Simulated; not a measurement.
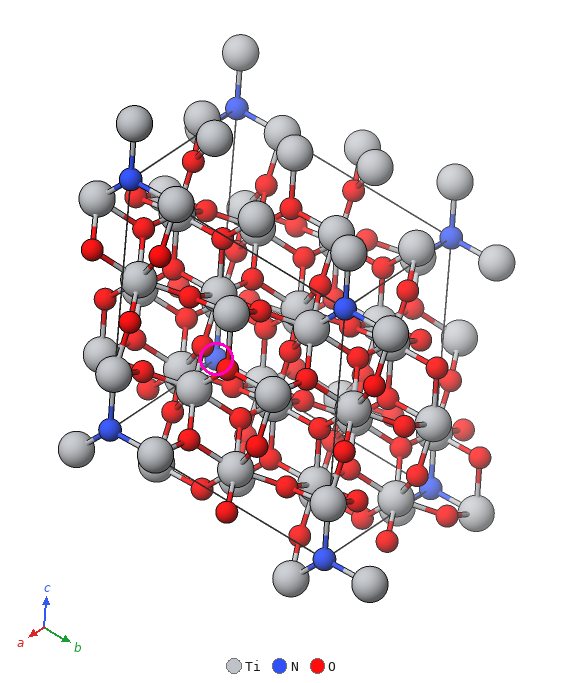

Ball-and-stick representation of a periodic structure, projected slightly off an axis. The outline marks the simulation cell. Bonds that leave the box are completed with the atoms at their other ends.

The composition is Ti16NO31.

Which atoms are bonded to O?

Answer. Three Ti.

Does the bonding give isolated units, chains, sheets or a framework?

Answer. The bonds build a three-dimensional framework.

The cell started as a structure as deposited in the Crystallography Open Database, repeated into a supercell with a point defect put in. Earlier steps of the study may have refined or changed the cell and positions. A calculation with the program used it as input.

At this level of theory the cell isn't at rest (compressed, at 6 GPa and force components up to 1.8 eV/Å), so its distances can differ from those at equilibrium, the more so the softer the solid.

The run behind this (48 atoms in its input) took 2 min on 4 threads of Arm Neoverse V1. The host was shared, so the time is rough. The program was a development build.
